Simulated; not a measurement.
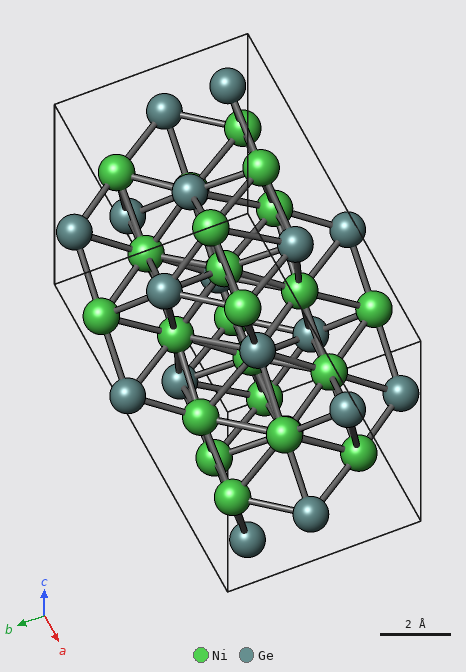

Ball-and-stick representation of a periodic structure, projected from a general direction. Thin lines show the conventional unit cell, with boundary atoms drawn in all their periodic places. A few atoms beyond the faces are included.

Cell constants: a = 10.726 Å, b = 6.673 Å, c = 6.310 Å, α = 90.00°, β = 120.94°, γ = 90.00°.

Sticks mark Ge–Ni up to 2.99 Å, Ni–Ni up to 2.73 Å (cut-off distances).

The composition is Ni5Ge3.

Lattice type?

Answer. Base-centred monoclinic.

What is the topology of the bonding, in broad terms?

Answer. The bonds build a three-dimensional framework.

Origin of the cell: a structure listed in the Materials Project. Relaxation method: unnamed code, DFT r2SCAN, scalar-relativistic, plane waves, PAW.

Run time: the r2SCAN cell relaxation behind this (16 atoms in its input) took 18 min on 4 threads of Intel Xeon at 2.5 GHz (Skylake/Cascade Lake), with a peak memory of 4.2 GiB. The host was shared, so the time is rough. The program was a development build.
